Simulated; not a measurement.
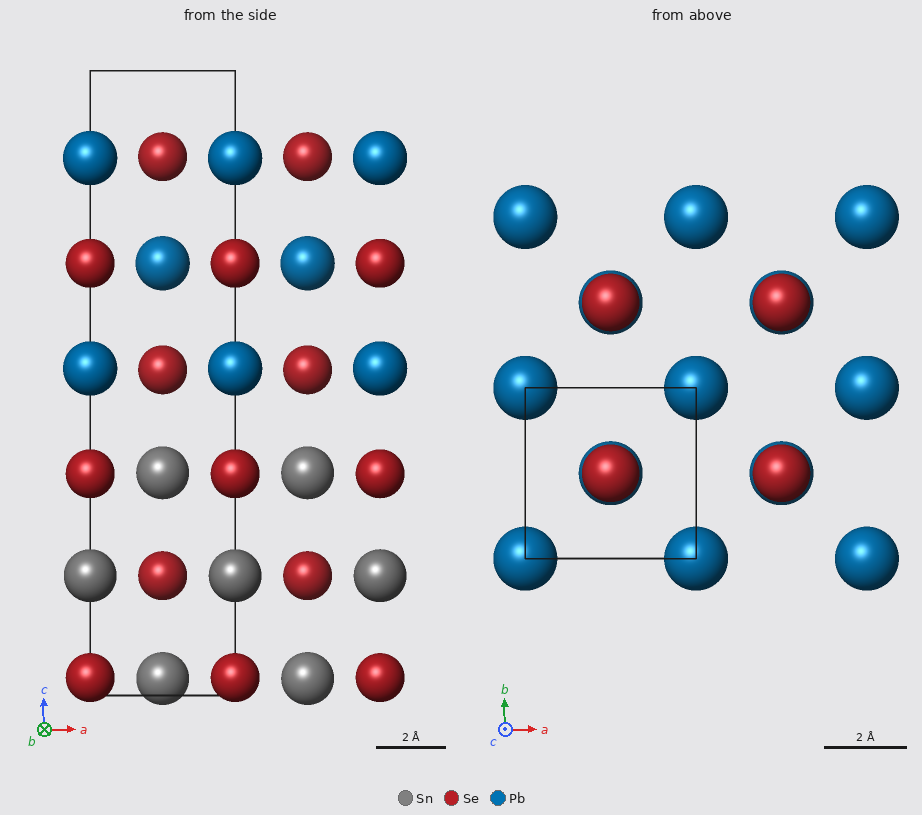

A spheres-only picture of a periodic stack of two materials, seen from the side and from above; the box is the simulation cell in a reduced setting, and 2×2 cells are drawn in the plane (a layer on the cell's face shows at both ends).

Identify both sides of the interface and their planes.

Answer. SnSe (1 0 0) (Fm-3m, 6 atoms) and PbSe (1 0 0) (Fm-3m, 6 atoms).

Give the in-plane cell and the period of the stack.

Answer. The in-plane vectors are 4.20 and 4.20 Å long, those of SnSe, to which PbSe is strained; the stack repeats after 18.1 Å.

The atoms and the stacking vector were relaxed with DFT PBEsol, scalar-relativistic, plane waves, PAW, the in-plane cell held. The two parents, named as they started, are listed structures, not always the stable forms, and thin layers can change their stacking on relaxation.

Cost: the PBEsol cell relaxation behind this (12 atoms in its input) took 5.8 min (wall time) on one thread (processor not recorded). The program was a development build.
